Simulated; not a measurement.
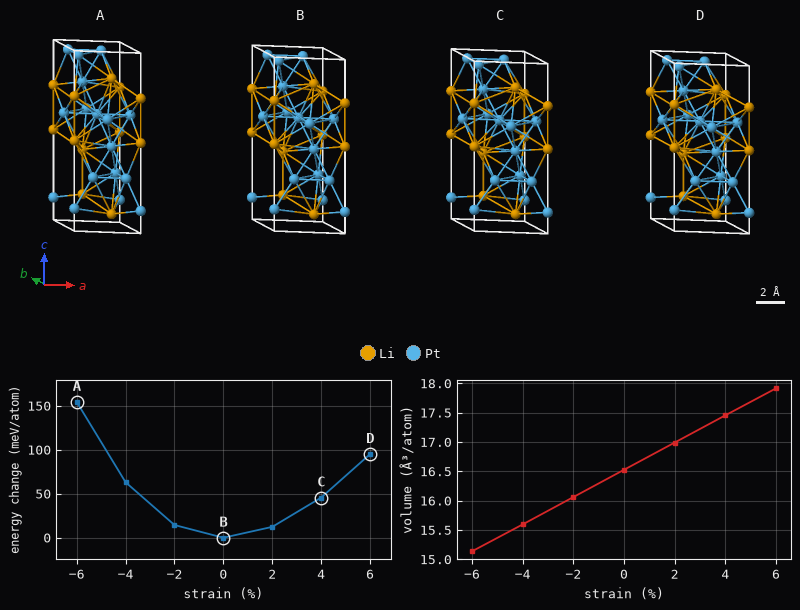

Members of a series of calculations on a crystal of LiPt$_{2}$ (set up in Fd-3m), marked on the first curve. The picture is a ball-and-stick view of the conventional cell (3 times the calculation's cell), seen slightly off an axis. Lengths and directions refer to the drawn axes.

Method: DFT PBEsol, scalar-relativistic, plane waves, PAW. Set-up: plane-wave cutoff 420 eV; k-point mesh 8 × 8 × 8; occupations gaussian; smearing width 0.1 eV; no spin polarisation.

> Describe the series.

Biaxial strain in the a–b plane, c and atoms relaxed. A (strain −6.0 %): energy change 155 meV/atom, volume 15.14 Å³ per atom. B (strain 0.0 %): energy change 0.0 meV/atom, volume 16.53 Å³ per atom. C (strain 4.0 %): energy change 45.7 meV/atom, volume 17.46 Å³ per atom. D (strain 6.0 %): energy change 95.2 meV/atom, volume 17.92 Å³ per atom. The rest compares A with D. Cell: a = b 4.884 → 5.507 Å (+12.8 %), c 13.191 → 12.278 Å (−6.9 %). Volume +18.4 %. Some distances before and after: Li–Pt 2.876 → 3.214 Å, Pt–Pt 2.442 → 2.754 Å, Li–Li 3.039 → 3.316 Å.

Wall times with 6 atoms in the input, where recorded: PBEsol single point, 6.9 s; PBEsol cell relaxation (6 runs), 64 to 68 s each. They ran on one thread of Arm Neoverse V2. Each time covers all that its run computed. The hosts were shared with other jobs. The program was a development build.
